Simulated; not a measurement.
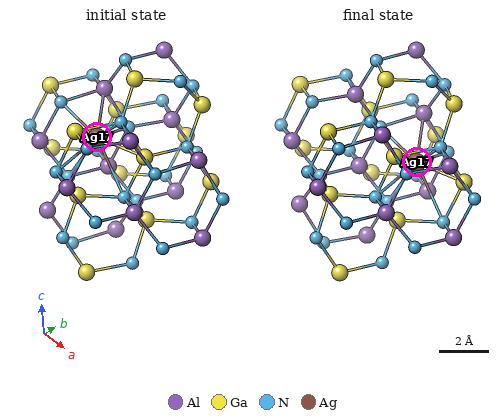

The two relaxed end points of a path for a defect cell of composition Al₄Ga₄AgN₈ (cell charge +1) (17 atoms in the cell). A ball-and-stick model of the atoms within 5.2 Å of the middle of the path, seen slightly off an axis. The moving atom is ringed, with any periodic copies. Bonds to atoms that aren't drawn are left out.

Level of theory: DFT PBE, scalar-relativistic, plane waves, PAW.

Input
```yaml
crystal:
  lattice:
    - [1.5861104024, -2.7472238034, 5.1427755738]
    - [1.5861104024, -2.7472238034, -5.1427755738]
    - [3.1722208049, 5.4944476068, 0.0]
  atoms:
    - { symbol: Al, position: [1.0085439558, 0.0344731841, 0.5395140253] }
    - { symbol: Al, position: [0.5172182764, 0.4932641142, 0.5068334187] }
    - { symbol: Al, position: [0.999318995, -0.0026180415, -0.0114659576] }
    - { symbol: Al, position: [0.4948249734, 0.4930999269, -0.0115146471] }
    - { symbol: Ga, position: [0.9775527169, 0.3383921616, 0.3251604746] }
    - { symbol: Ga, position: [0.4901526723, 0.8513649888, 0.3251648065] }
    - { symbol: Ga, position: [0.9117644477, 0.4176604024, 0.8254699942] }
    - { symbol: Ga, position: [0.4156308876, 0.920399216, 0.8320556306] }
    - { symbol: "N", position: [0.6890114453, 0.6530177717, 0.3372097722] }
    - { symbol: "N", position: [0.1879288313, 0.1516368494, 0.3372428131] }
    - { symbol: "N", position: [0.727235726, 0.6112056935, 0.8346110361] }
    - { symbol: "N", position: [0.2334779802, 0.1147902202, 0.8444323669] }
    - { symbol: "N", position: [0.8077143871, 0.2014234899, 0.5055196084] }
    - { symbol: "N", position: [0.3343728994, 0.6876212081, 0.5184220504] }
    - { symbol: "N", position: [0.8066101127, 0.1706950119, -0.025109409] }
    - { symbol: "N", position: [0.3080536025, 0.6723603933, -0.0250441677] }
    - { symbol: Ag, position: [1.0337031117, 0.7210468656, 0.2517056863] }
total_charge: 1
basis:
  ecutwfc: 420
  xc_grid: 2
kpoints:
  mp_grid: { grid: [2, 2, 2], shift: [0.5, 0.5, 0.5] }
hamiltonian:
  xc: pbe
scf:
  occupations: { method: gaussian, width: 0.02 }
output:
  forces: true
neb:
  images: 5
  f_tol: 0.05
  max_iterations: 70
  order_check: false
  final_atoms:
    - { symbol: Al, position: [1.0135693045, -0.0103848577, 0.5068334187] }
    - { symbol: Al, position: [0.5050408411, 0.5309700695, 0.5395140253] }
    - { symbol: Al, position: [0.9911520839, -0.0107849525, -0.0114659576] }
    - { symbol: Al, position: [0.4953854261, 0.4936603795, -0.0115146471] }
    - { symbol: Ga, position: [0.986768313, 0.3476077578, 0.3251604746] }
    - { symbol: Ga, position: [0.4737998177, 0.8350121342, 0.3251648065] }
    - { symbol: Ga, position: [0.9116564146, 0.416424743, 0.8320556306] }
    - { symbol: Ga, position: [0.4078095918, 0.9137055465, 0.8254699942] }
    - { symbol: "N", position: [0.6841920004, 0.6481983268, 0.3372097722] }
    - { symbol: "N", position: [0.1856059637, 0.1493139818, 0.3372428131] }
    - { symbol: "N", position: [0.7296421467, 0.6109543867, 0.8444323669] }
    - { symbol: "N", position: [0.2234053425, 0.1073753101, 0.8346110361] }
    - { symbol: "N", position: [0.8308008424, 0.1840491511, 0.5184220504] }
    - { symbol: "N", position: [0.3040961185, 0.6978052213, 0.5055196084] }
    - { symbol: "N", position: [0.8041955791, 0.1682804783, -0.025109409] }
    - { symbol: "N", position: [0.302595439, 0.6669022298, -0.0250441677] }
    - { symbol: Ag, position: [1.5306588207, 1.2180025745, 0.2517056863] }
```

Launched with:
```bash
dft run input.yaml --threads 4 --pin off --max-ram 10240MiB --backend cpu --events-out ev --progress --plain --runs-dir out
```

Predict the minimum-energy path and its barrier.

The barrier is about 1.08 eV in both directions, with image 3 at the top; the ends have the same energy. The Ag atom travels furthest, 3.15 Å from end to end, along [1 1 0], on a path that bends up to 0.36 Å away from the straight line. At the highest image its nearest neighbour (N) is 1.94 Å away, against 2.18 Å at the start, and the surrounding atoms stand up to 0.57 Å off the mean of their end positions. The band converged in 10 iterations. The largest component of the band force went from 29 to 0.039 eV/Å. The climbing image converged on the top of the path. Its curvatures weren't checked.

Energies of the converged images:

```csv
image,path (Å),E (eV)
0,0.00,0.000
1,0.68,0.224
2,1.37,0.717
3,2.05,1.079
4,2.73,0.717
5,3.41,0.224
6,4.10,0.000
```

The geometry at the top of the path:

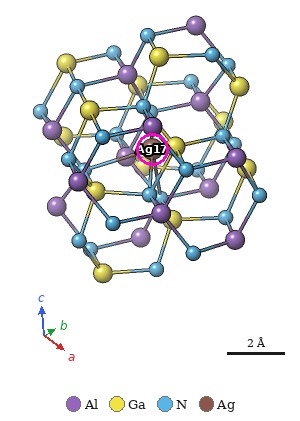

Limits of the set-up: the periodic images lie only 6.0 Å apart, so the values are limited by the cell's size; the cell is charged, on a uniform background, and energies carry no finite-size correction.

Time and hardware: a run of the PBE path search behind this (17 atoms in its input) took 2.5 min of wall time on 4 threads of Arm Neoverse V1, with a peak memory of 1.1 GiB. The host was shared, and the program was a development build.
